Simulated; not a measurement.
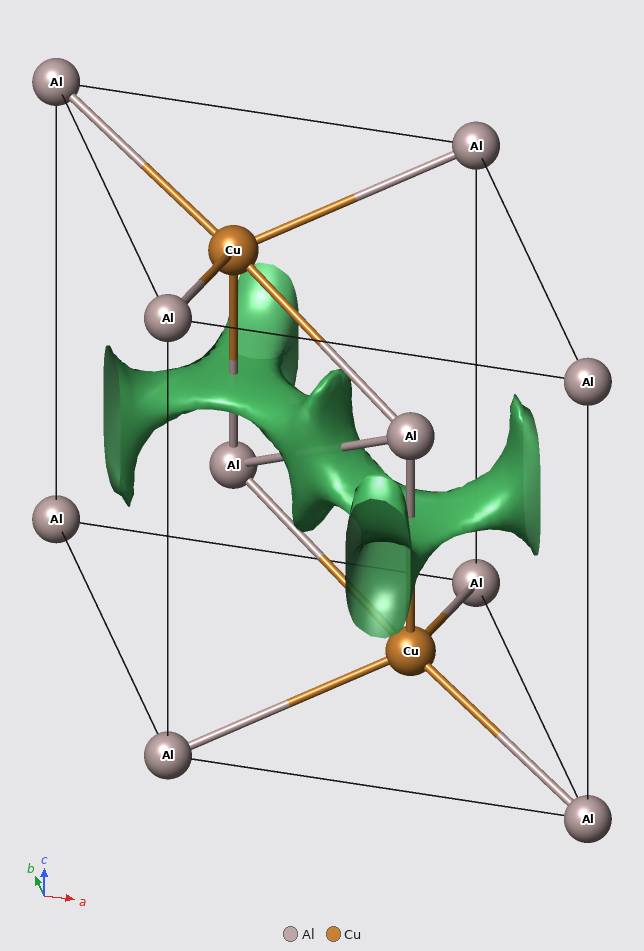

Figure. Al3Cu2. Isosurface of the ELF at 0.65 (green), seen at an oblique angle. Only the valence region is drawn (cores and ρ < 0.01 e/Å³ removed). Sticks mark near contacts.

Space group P-3m1; a structure from a database of computed crystals, not necessarily the ambient phase; changed on purpose from its base cell (equal strain along all axes, cell held, atoms relaxed: -3.0 %); computed pressure about 13 GPa in this cell; computed without spin polarisation.

Theory: DFT PBEsol, scalar-relativistic, plane waves, PAW.

In a PAW calculation such maps are meaningful between the atoms, not at the nuclei.

Where are the electrons localised?

Answer. At this value the surface marks out sheets that run through the cell in two directions, counted in one cell of 5 atoms. Any copies at cell faces, edges or corners count once.

Values along the shortest contacts:
Al–Cu (2.37 Å): the ELF peaks at about 0.70 between the atoms. Al–Al (2.70 Å): the ELF peaks at about 0.70 between the atoms.

Does the calculation give a band gap?

Answer. It has no gap at the Fermi level in this calculation.

Cost: the PBEsol relaxation behind this (5 atoms in its input) took 40 s of wall time on one thread of Intel Xeon Platinum 8259CL (Skylake/Cascade Lake), with a peak memory of 0.54 GiB. Command: `dft run input.yaml --threads 1 --pin off --max-ram 2560MiB --backend cpu --events-out ev --progress --plain --runs-dir out`. The host was shared with other jobs. The program was a development build.
